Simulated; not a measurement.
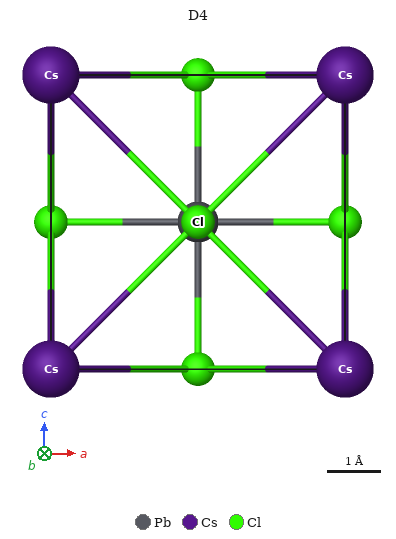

Solid CsPbCl3 (set up in Pm-3m), relaxed (cell and atoms) with several dispersion corrections. The picture shows the result with D4. Style: ball-and-stick. Shown: the cell of the calculation, along the b axis.

Computed with an electronic-structure code: r2SCAN, built-in PAW. (plane-wave cutoff 500 eV; k-point mesh 5 × 5 × 5; occupations fermi-dirac; smearing width 0.05 eV; no spin polarisation; cell and atoms relaxed; force threshold 0.01 eV/Å)

```json
{"dispersion correction": "D4", "volume (Å³/atom)": "36.094", "a (Å)": "5.651"}
{"dispersion correction": "D3(BJ)", "volume (Å³/atom)": "35.896", "a (Å)": "5.641"}
{"dispersion correction": "rVV10", "volume (Å³/atom)": "35.593", "a (Å)": "5.625"}
{"dispersion correction": "D3(BJ)-ATM", "volume (Å³/atom)": "?", "a (Å)": "?"}
{"dispersion correction": "none", "volume (Å³/atom)": "36.459", "a (Å)": "5.670"}
```

Q: Fill in the missing row.

A: With D3(BJ)-ATM the volume falls between D3(BJ) (35.896) and D4 (36.094). The calculation gives 35.995 Å³/atom (a = 5.646 Å). In order of volume: rVV10 < D3(BJ) < D3(BJ)-ATM < D4 < none; the spread is 2.4 %.

Whether another phase lies lower wasn't checked.

Cost: 5 timed runs behind this (inputs of 5 atoms) took 17 to 28 s of wall time each (median 18 s), on 2 threads of Arm Neoverse V2. Of these: r2SCAN+D3(BJ) cell relaxation, 17 s; r2SCAN+D4 cell relaxation, 18 s; r2SCAN cell relaxation, 18 s. This isn't a like-for-like benchmark. The hosts were shared, and the program was a development build.
